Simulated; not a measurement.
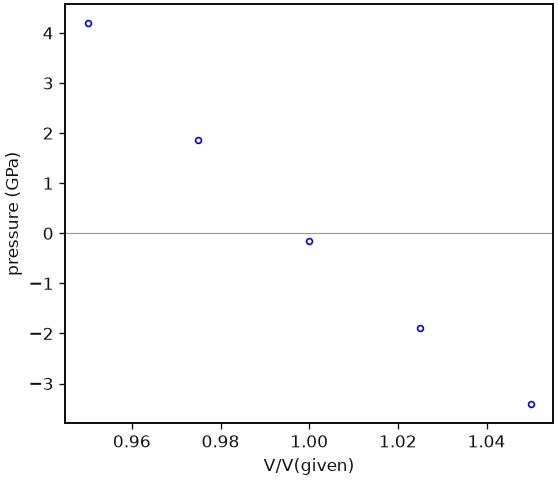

The figure shows the pressure against V/V(given) for SnP, space group I4mm (No. 107).

Structure:
```
Sn P
1.0
    -1.92034    1.92034    3.03504
     1.92034   -1.92034    3.03504
     1.92034    1.92034   -3.03504
Sn P
1 1
Direct
  0.00061 0.00061 0.00000
  0.57139 0.57139 0.00000
```

Method: periodic Kohn-Sham DFT of a crystal at fixed atoms, scaled to the stated factor times the given cell; pressure positive in compression. Level: r2SCAN.

| setting | value |
| --- | --- |
| method | frozen-core PAW |
| relativity | scalar |
| k mesh | 12×12×12 |
| occupations | Fermi–Dirac |
| smearing width | 0.08 eV |
| wave cutoff | 500 eV |
| PAW set | soft_2 |

V(given) is 22.38 Å³/atom.

From this curve and the settings, what does the calculation give for the largest field gradient Vzz at the same points?

The largest field gradient Vzz falls from −3.085 1e21 V/m² at V/V(given) 0.950 to −3.377 1e21 V/m² at 1.050.

| V/V(given) | largest field gradient Vzz (1e21 V/m²) |
| --- | --- |
| 0.950 | −3.085 |
| 0.975 | −3.141 |
| 1.000 | −3.212 |
| 1.025 | −3.294 |
| 1.050 | −3.377 |

Caveats: PAW files made with PBE; field gradient without spin-orbit coupling on heavy atoms; no gap: field gradients move with the k mesh; the atomic fractions, and in a volume scan the shape, are frozen while scaling, which makes layered, chain and framework solids too stiff.

Cost: 5 timed runs behind this (inputs of 2 atoms) took 17 to 40 s of wall time each (median 18 s), on one thread (processor not recorded). The program was a development build.
